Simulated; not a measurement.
```
Mo S
1.0
     3.18454    0.00000    0.00000
    -1.59227    2.75789    0.00000
     0.00000    0.00000   21.67053
Mo S
2 4
Cartesian
  0.0000 1.8386 18.4451
  1.5923 0.9193 3.2254
  1.5923 0.9193 16.8950
  0.0000 1.8386 1.6740
  1.5923 0.9193 19.9965
  0.0000 1.8386 4.7755
```

Space group P-3m1; a cell that goes back to a database of computed crystals (as listed there, or changed since), not necessarily the ambient phase.

Computed with Kohn-Sham DFT of a periodic cell, PBEsol, built-in PAW.

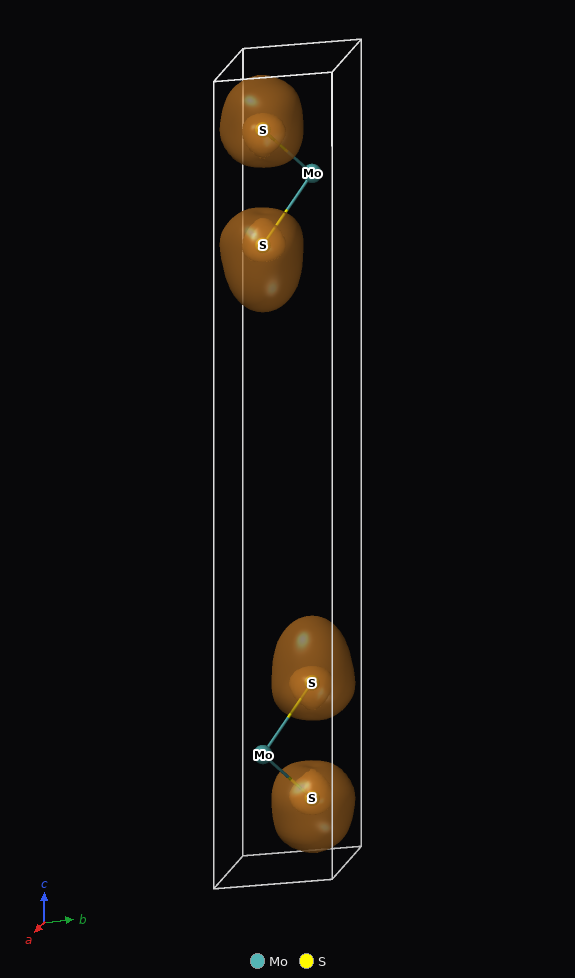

MoS2. Isosurface of the ELF at 0.7 (orange), seen slightly off an axis. Only the valence region is drawn (cores and ρ < 0.01 e/Å³ removed). Sticks mark near contacts.

In a PAW calculation such maps are meaningful between the atoms, not at the nuclei.

Question: Identify the bonds, lone pairs and shells in this picture.

Answer: The ELF exceeds this value in four regions wrapped around S (the valence shell of each), counted in one cell of 6 atoms. Regions shared between cells count once. Profiles from the grid: Mo–S (2.40 Å): the ELF peaks at about 0.85 in the valence shell of S, 0.8 Å from its nucleus, and is about 0.45 at the midpoint.

Question: Metal or insulator at this level of theory?

Answer: It is gapped, with a Kohn–Sham gap of 1.4 eV on the k-point mesh, an upper bound to the gap of this method.

Time and hardware: a run of the PBEsol band structure behind this (6 atoms in its input) took 65 s on one thread of Intel Xeon at 2.3 GHz, with a peak memory of 0.82 GiB. Command: `dft run input.yaml --threads 1 --pin off --max-ram 3584MiB --backend cpu --events-out ev --progress --plain --runs-dir out`. The host was shared with other jobs. The program was a development build.
